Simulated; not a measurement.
System: HfS₃ (space group P2_1/m).

Computed with an electronic-structure code: plane-wave DFT, no spin polarisation; energies at scaled volumes of the given cell, shape and fractions fixed, counted from the fit's minimum, third-order Birch-Murnaghan fit. All runs: no spin polarisation.

```tsv
setting	value
k mesh	5×7×3
occupations	Fermi–Dirac
smearing width	0.05 eV
potentials	built-in PAW
```

Settings that differ: LDA: density cutoff 1680 eV, wave cutoff 420 eV; PBEsol: density cutoff 1680 eV, wave cutoff 420 eV; r2SCAN: density cutoff 2000 eV, wave cutoff 500 eV.

What does the calculation give for the energy against volume, with one curve for each functional? The cases: LDA; PBEsol; r2SCAN.

The fitted equilibrium volumes, smallest first, are LDA 20.163, PBEsol 20.667, r2SCAN 21.172 Å³/atom. The fitted bulk moduli, smallest first, are r2SCAN 100.5, PBEsol 100.9, LDA 107.2 GPa.

LDA:
```
volume (Å³/atom)  energy (meV/atom)
           19.73               3.18
           20.15               0.00
           20.57               2.69
           20.99              10.66
           21.41              23.36
           21.83              40.32
           22.25              61.11
```

PBEsol:
```
volume (Å³/atom)  energy (meV/atom)
           19.73              14.39
           20.15               4.21
           20.57               0.14
           20.99               1.57
           21.41               7.96
           21.83              18.83
           22.25              33.72
```

r2SCAN:
```
volume (Å³/atom)  energy (meV/atom)
           19.73              34.53
           20.15              16.71
           20.57               5.57
           20.99               0.48
           21.41               0.85
           21.83               6.15
           22.25              15.91
```

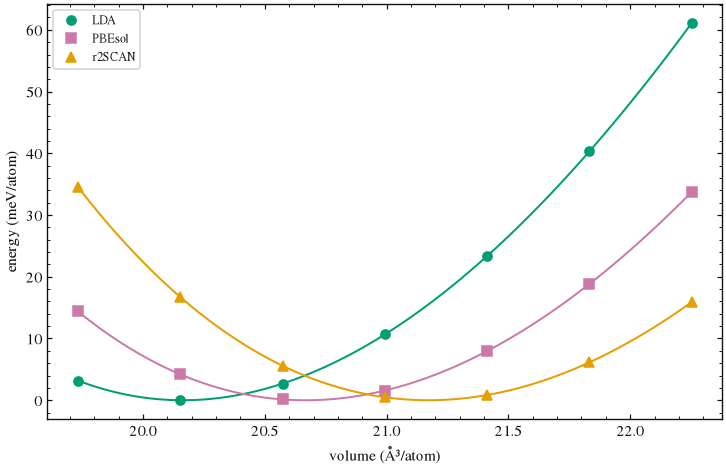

Note: the atomic fractions, and in a volume scan the shape, are frozen while scaling, which makes layered, chain and framework solids too stiff.

Wall-clock times with 8 atoms in the input: PBEsol single point (7 runs), 2.6 to 4 s each; LDA single point (7 runs), 4.9 to 7.8 s each; r2SCAN single point (7 runs), 10 to 16 s each; PBEsol equation of state, 21 s; LDA equation of state, 40 s; r2SCAN equation of state, 87 s. They ran on 4 threads of Arm Neoverse V1 or Intel Xeon 6975P-C (Granite Rapids). This isn't a like-for-like benchmark. The hosts were shared, so the times are rough. The program was a development build.
